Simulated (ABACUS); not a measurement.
**Geometry relaxation of GaSb (part 2 of 2)**

Continued. System: GaSb (F-43m, 2 atoms in the cell). Method: Kohn-Sham DFT of a periodic cell, LDA-PW92, PseudoDojo NC SR 0.4.1 LDA standard, no spin polarisation (ABACUS 3.10.1); cutoff 1142.88 eV, 6×6×6 k-mesh, fermi-dirac of 0.05 eV. The structure derives from an entry of the Crystallography Open Database.

Geometry of the input (Å; fractional positions):
```
0.0000  3.0590  3.0590
3.0590  0.0000  3.0590
3.0590  3.0590  0.0000
Sb 0.7500  0.7500  0.7500
Ga 0.0000  0.0000  0.0000
```

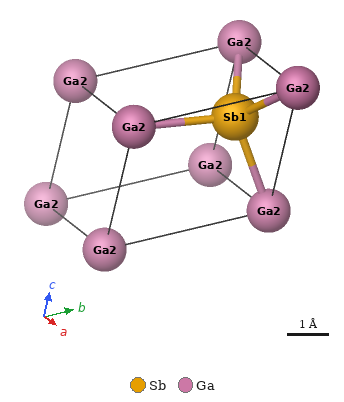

**Figure 1.** The geometry at step 4 of the log (ball-and-stick view of the cell of the calculation, seen slightly off an axis; atoms are numbered from 1 in the order of the input).

Log, continued
```
 SETUP NONLOCAL PSEUDOPOTENTIALS IN PLANE WAVE BASIS
 Sb non-local projectors:
 projector 1 L=0
 projector 2 L=0
 projector 3 L=1
 projector 4 L=1
 projector 5 L=2
 projector 6 L=2
 Ga non-local projectors:
 projector 1 L=0
 projector 2 L=0
 projector 3 L=1
 projector 4 L=1
 projector 5 L=2
 projector 6 L=2
      TOTAL NUMBER OF NONLOCAL PROJECTORS = 36

 Init Non-Local PseudoPotential table :
 Init Non-Local-Pseudopotential done.

                                     npwx = 4909

 Make real space PAO into reciprocal space.
       max mesh points in Pseudopotential = 1001
     dq(describe PAO in reciprocal space) = 0.01
                                    max q = 1104

 number of pseudo atomic orbitals for Sb is 3
WARNING: norm of atomic wavefunction # 3 of atomic type Sb is 0.999923, renormalized

 number of pseudo atomic orbitals for Ga is 3
WARNING: norm of atomic wavefunction # 2 of atomic type Ga is 0.999997, renormalized
WARNING: norm of atomic wavefunction # 3 of atomic type Ga is 0.998973, renormalized

 -------------------------------------------
 SELF-CONSISTENT
 -------------------------------------------
                                 init_chg = atomic

 PW ALGORITHM --------------- ION=   1  ELEC=   1--------------------------------

 Notice: Threshold on eigenvalues was too large.
 hsover_error=0.28 > DRHO=0.0290266
 Origin diag ethr = 0.01
 New diag ethr = 0.000103666

 Density error is 0.0295753715879
                          Error Threshold = 0.000103666266887
----------------------------------------------------------
     Energy           Rydberg                 eV
----------------------------------------------------------
 E_KohnSham     -334.2219629422      -4547.3230927581
 E_Harris       -334.2938152437      -4548.3006934730
 E_Fermi        0.6148878720         8.3659786904
----------------------------------------------------------

 PW ALGORITHM --------------- ION=   1  ELEC=   2--------------------------------

 Density error is 0.00263167003896
                          Error Threshold = 0.000105626327099
----------------------------------------------------------
     Energy           Rydberg                 eV
----------------------------------------------------------
 E_KohnSham     -334.2233024127      -4547.3413171893
 E_Harris       -333.9128910288      -4543.1179536446
 E_Fermi        0.6251374690         8.5054316116
----------------------------------------------------------

 PW ALGORITHM --------------- ION=   1  ELEC=   3--------------------------------

 Density error is 0.000112016613262
                          Error Threshold = 9.39882156773e-06
----------------------------------------------------------
     Energy           Rydberg                 eV
----------------------------------------------------------
 E_KohnSham     -334.2236313510      -4547.3457926255
 E_Harris       -334.2216199637      -4547.3184262963
 E_Fermi        0.6307076676         8.5812180517
----------------------------------------------------------

 PW ALGORITHM --------------- ION=   1  ELEC=   4--------------------------------

 Density error is 9.55514119346e-06
                          Error Threshold = 4.00059333079e-07
----------------------------------------------------------
     Energy           Rydberg                 eV
----------------------------------------------------------
 E_KohnSham     -334.2236533304      -4547.3460916702
 E_Harris       -334.2087561793      -4547.1434055307
 E_Fermi        0.6314456951         8.5912594311
----------------------------------------------------------

 PW ALGORITHM --------------- ION=   1  ELEC=   5--------------------------------

 Density error is 1.00144711323e-06
                          Error Threshold = 3.41255042623e-08
----------------------------------------------------------
     Energy           Rydberg                 eV
----------------------------------------------------------
 E_KohnSham     -334.2236548671      -4547.3461125781
 E_Harris       -334.2301769744      -4547.4348504001
 E_Fermi        0.6315592413         8.5928043069
----------------------------------------------------------

 PW ALGORITHM --------------- ION=   1  ELEC=   6--------------------------------

 Density error is 3.16312428899e-08
                          Error Threshold = 3.57659683297e-09
----------------------------------------------------------
     Energy           Rydberg                 eV
----------------------------------------------------------
 E_KohnSham     -334.2236551252      -4547.3461160892
 E_Harris       -334.2226252718      -4547.3321042154
 E_Fermi        0.6315637255         8.5928653174
----------------------------------------------------------

 PW ALGORITHM --------------- ION=   1  ELEC=   7--------------------------------

 Density error is 1.50460605699e-09
                          Error Threshold = 1.12968724607e-10
----------------------------------------------------------
     Energy           Rydberg                 eV
----------------------------------------------------------
 E_KohnSham     -334.2236551327      -4547.3461161918
 E_KS(sigma->0) -334.2236185585      -4547.3456185741
 E_Harris       -334.2236086791      -4547.3454841584
 E_band         -17.7582748521       -241.6137246383
 E_one_elec     -162.2391251851      -2207.3765410531
 E_Hartree      99.5243437909        1354.0981652665
 E_xc           -85.9573841093       -1169.5102090614
 E_Ewald        -185.5514164807      -2524.5565361085
 E_entropy(-TS) -0.0000731484        -0.0009952353
 E_descf        0.0000000000         0.0000000000
 E_exx          0.0000000000         0.0000000000
 E_Fermi        0.6315789286         8.5930721656
----------------------------------------------------------

 charge density convergence is achieved
 final etot is -4547.3461162 eV
 EFERMI = 8.5930721656 eV

 STATE ENERGY(eV) AND OCCUPATIONS    NSPIN == 1
 1/4 kpoint (Cartesian) = 0.0000 0.0000 0.0000 (4909 pws)
       1       -20.2586     0.00925926
       2       -20.2586     0.00925926
       3       -20.2586     0.00925926
       4       -20.2358     0.00925926
       5       -20.2358     0.00925926
       6       -6.67198     0.00925926
       7       -6.67198     0.00925926
       8       -6.67198     0.00925926
       9       -6.61637     0.00925926
      10       -6.61637     0.00925926
      11       -3.28534     0.00925926
      12        8.51212     0.00772831
      13        8.51212     0.00772831
      14        8.51212     0.00772831
      15        8.59684     0.00445547
      16        11.2843    3.90109e-26
      17        11.2843    3.90109e-26
      18        11.2843    3.90109e-26

 2/4 kpoint (Cartesian) = 0.027577 0.027577 0.027577 (4846 pws)
       1       -20.2584      0.0740741
       2       -20.2577      0.0740741
       3       -20.2577      0.0740741
       4       -20.2356      0.0740741
       5       -20.2356      0.0740741
       6       -6.68044      0.0740741
       7       -6.66837      0.0740741
       8       -6.66837      0.0740741
       9       -6.61686      0.0740741
      10       -6.61686      0.0740741
      11       -2.99145      0.0740741
      12        5.73564      0.0740741
      13        8.08735      0.0740711
      14        8.08735      0.0740711
      15        9.52607    5.83060e-10
      16        11.8501    3.79835e-30
      17        11.8501    3.79835e-30
      18        12.4997    8.64911e-36

 3/4 kpoint (Cartesian) = 0.055153 0.055153 0.055153 (4813 pws)
       1       -20.2580      0.0740741
       2       -20.2561      0.0740741
       3       -20.2561      0.0740741
       4       -20.2350      0.0740741
       5       -20.2350      0.0740741
       6       -6.69684      0.0740741
       7       -6.66194      0.0740741
       8       -6.66194      0.0740741
       9       -6.61704      0.0740741
      10       -6.61704      0.0740741
      11       -2.20452      0.0740741
      12        3.16973      0.0740741
      13        7.52105      0.0740741
      14        7.52105      0.0740741
      15        9.07020    5.31325e-06
      16        12.2966    5.02432e-34
      17        12.2966    5.02432e-34
      18        14.9713    2.94578e-57

 4/4 kpoint (Cartesian) = 0.082730 0.082730 0.082730 (4850 pws)
       1       -20.2579      0.0370370
       2       -20.2554      0.0370370
       3       -20.2554      0.0370370
       4       -20.2347      0.0370370
       5       -20.2347      0.0370370
       6       -6.70482      0.0370370
       7       -6.65926      0.0370370
       8       -6.65926      0.0370370
       9       -6.61659      0.0370370
      10       -6.61659      0.0370370
      11       -1.57744      0.0370370
      12        1.92420      0.0370370
      13        7.30483      0.0370370
      14        7.30483      0.0370370
      15        8.87241    0.000138256
      16        12.2657    4.65880e-34
      17        12.2657    4.65880e-34
      18        14.8722    1.06933e-56

------------------------------------------------------------------------------------------
 TOTAL-FORCE (eV/Angstrom)
------------------------------------------------------------------------------------------
                       Sb1         0.0000000000         0.0000000000         0.0000000000
                       Ga1         0.0000000000         0.0000000000         0.0000000000
------------------------------------------------------------------------------------------

----------------------------------------------------------------
 TOTAL-STRESS (KBAR)
----------------------------------------------------------------
         1.1197094618        -0.0000000000         0.0000000000
        -0.0000000000         1.1197094618         0.0000000000
        -0.0000000000         0.0000000000         1.1197094618
----------------------------------------------------------------
 TOTAL-PRESSURE: 1.119709 KBAR

 --------------------------------------------
 !FINAL_ETOT_IS -4547.3461161917548452 eV
 --------------------------------------------
```

File opt.log
```
      Step          Energy          fmax
FIRE:    0    -4547.335852        0.304506
FIRE:    1    -4547.338425        0.264350
FIRE:    2    -4547.342247        0.188744
FIRE:    3    -4547.345333        0.088427
FIRE:    4    -4547.346093        0.024052
FIRE:    5    -4547.346097        0.023235
FIRE:    6    -4547.346105        0.021626
FIRE:    7    -4547.346116        0.019285
```

Standard output
```
ABACUS v3.10.1

               Atomic-orbital Based Ab-initio Computation at UStc

 dft_functional readin is: LDA_X+LDA_C_PW
 dft_functional in pseudopot file is: SLAPWNOGXNOGC
 Please make sure this is what you need
 dft_functional readin is: LDA_X+LDA_C_PW
 dft_functional in pseudopot file is: SLAPWNOGXNOGC
 Please make sure this is what you need

%%%%%%%%%%%%%%%%%%%%%%%%%%%%%%%%%%%%%%%%%%%%%%%%%%%%%%%%%%%%%%%%%%%%%%%%%%%%%%%%%%%%%%%%%%%%%%%%%%%%%%%%%
 Warning: the number of valence electrons in pseudopotential > 5 for Sb: [Kr] 4d10 5s2 5p3
 Warning: the number of valence electrons in pseudopotential > 3 for Ga: [Ar] 3d10 4s2 4p1
 Pseudopotentials with additional electrons can yield (more) accurate outcomes, but may be less efficient.
 If you're confident that your chosen pseudopotential is appropriate, you can safely ignore this warning.
%%%%%%%%%%%%%%%%%%%%%%%%%%%%%%%%%%%%%%%%%%%%%%%%%%%%%%%%%%%%%%%%%%%%%%%%%%%%%%%%%%%%%%%%%%%%%%%%%%%%%%%%%

 UNIFORM GRID DIM        : 48 * 48 * 48
 UNIFORM GRID DIM(BIG)   : 48 * 48 * 48
func,idLDA_X 1
func,idLDA_C_PW 12
 ---------------------------------------------------------
 Self-consistent calculations for electrons
 ---------------------------------------------------------
 SPIN    KPOINTS         PROCESSORS  THREADS
 1       16              4           4
 ---------------------------------------------------------
 Use plane wave basis
 ---------------------------------------------------------
 ELEMENT NATOM       XC
 Sb      1
 Ga      1
 ---------------------------------------------------------
 Initial plane wave basis and FFT box
 ---------------------------------------------------------
 -------------------------------------------
 SELF-CONSISTENT :
 -------------------------------------------
 START CHARGE      : atomic
 ITER       ETOT/eV          EDIFF/eV         DRHO
 DA1     -4.54732309e+03   0.00000000e+00   2.9575e-02
 DA2     -4.54734132e+03  -1.82244312e-02   2.6317e-03
 DA3     -4.54734579e+03  -4.47543621e-03   1.1202e-04
 DA4     -4.54734609e+03  -2.99044682e-04   9.5551e-06
 DA5     -4.54734611e+03  -2.09078813e-05   1.0014e-06
 DA6     -4.54734612e+03  -3.51118269e-06   3.1631e-08
 DA7     -4.54734612e+03  -1.02516520e-07   1.5046e-09
----------------------------------------------------------------
 TOTAL-STRESS (KBAR)
----------------------------------------------------------------
         1.1197094618        -0.0000000000         0.0000000000
        -0.0000000000         1.1197094618         0.0000000000
        -0.0000000000         0.0000000000         1.1197094618
----------------------------------------------------------------
 TOTAL-PRESSURE: 1.119709 KBAR
```

Trajectory as extended XYZ (Å, eV, eV/Å), 8 frames, from step=0 to step=7
```
2
Lattice="0.0000 3.0590 3.0590 3.0590 0.0000 3.0590 3.0590 3.0590 0.0000" Properties=species:S:1:pos:R:3:forces:R:3 step=0 energy=-4547.33585 pressure_GPa=-1.70
Sb    4.5885    4.5885    4.5885    0.0000   0.0000   0.0000
Ga    0.0000    0.0000    0.0000    0.0000   0.0000   0.0000
2
Lattice="0.0000 3.0543 3.0543 3.0543 0.0000 3.0543 3.0543 3.0543 -0.0000" Properties=species:S:1:pos:R:3:forces:R:3 step=1 energy=-4547.33842 pressure_GPa=-1.49
Sb    4.5815    4.5815    4.5815    0.0000   0.0000   0.0000
Ga    0.0000    0.0000    0.0000    0.0000   0.0000   0.0000
2
Lattice="0.0000 3.0457 3.0457 3.0457 -0.0000 3.0457 3.0457 3.0457 -0.0000" Properties=species:S:1:pos:R:3:forces:R:3 step=2 energy=-4547.34225 pressure_GPa=-1.07
Sb    4.5685    4.5685    4.5685    0.0000   0.0000   0.0000
Ga    0.0000    0.0000    0.0000    0.0000   0.0000   0.0000
2
Lattice="0.0000 3.0342 3.0342 3.0342 -0.0000 3.0342 3.0342 3.0342 -0.0000" Properties=species:S:1:pos:R:3:forces:R:3 step=3 energy=-4547.34533 pressure_GPa=-0.51
Sb    4.5512    4.5512    4.5512    0.0000   0.0000   0.0000
Ga    0.0000    0.0000    0.0000    0.0000   0.0000   0.0000
2
Lattice="0.0000 3.0213 3.0213 3.0213 -0.0000 3.0213 3.0213 3.0213 -0.0000" Properties=species:S:1:pos:R:3:forces:R:3 step=4 energy=-4547.34609 pressure_GPa=0.14
Sb    4.5320    4.5320    4.5320    0.0000   0.0000   0.0000
Ga    0.0000    0.0000    0.0000    0.0000   0.0000   0.0000
2
Lattice="0.0000 3.0214 3.0214 3.0214 -0.0000 3.0214 3.0214 3.0214 0.0000" Properties=species:S:1:pos:R:3:forces:R:3 step=5 energy=-4547.34610 pressure_GPa=0.13
Sb    4.5322    4.5322    4.5322    0.0000   0.0000   0.0000
Ga    0.0000    0.0000    0.0000    0.0000   0.0000   0.0000
2
Lattice="0.0000 3.0216 3.0216 3.0216 -0.0000 3.0216 3.0216 3.0216 0.0000" Properties=species:S:1:pos:R:3:forces:R:3 step=6 energy=-4547.34611 pressure_GPa=0.13
Sb    4.5324    4.5324    4.5324    0.0000   0.0000   0.0000
Ga    0.0000    0.0000    0.0000    0.0000   0.0000   0.0000
2
Lattice="0.0000 3.0219 3.0219 3.0219 -0.0000 3.0219 3.0219 3.0219 0.0000" Properties=species:S:1:pos:R:3:forces:R:3 step=7 energy=-4547.34612 pressure_GPa=0.11
Sb    4.5328    4.5328    4.5328    0.0000   0.0000   0.0000
Ga    0.0000    0.0000    0.0000    0.0000   0.0000   0.0000
```

Results in brief

```json
{"quantity": "outcome", "value": "converged"}
{"quantity": "space group (tolerance 0.01 Å)", "value": "F-43m (216)"}
{"quantity": "electrons treated", "value": "28"}
{"quantity": "free energy", "value": "−4547.3461 eV"}
{"quantity": "Fermi energy", "value": "8.593 eV"}
{"quantity": "gap on the k-point mesh", "value": "0.08 eV"}
{"quantity": "pressure", "value": "0.11 GPa"}
{"quantity": "final volume", "value": "55.19 Å³"}
{"quantity": "largest force (length of the vector) at the end", "value": "under 0.001 eV/Å"}
{"quantity": "final cell", "value": "a = 4.274 Å, b = 4.274 Å, c = 4.274 Å, α = 60.00°, β = 60.00°, γ = 60.00°"}
{"quantity": "hardware", "value": "4 threads of Intel Xeon @ 2.50GHz (Skylake/Cascade Lake), 16 GiB of memory available, shared host"}
```
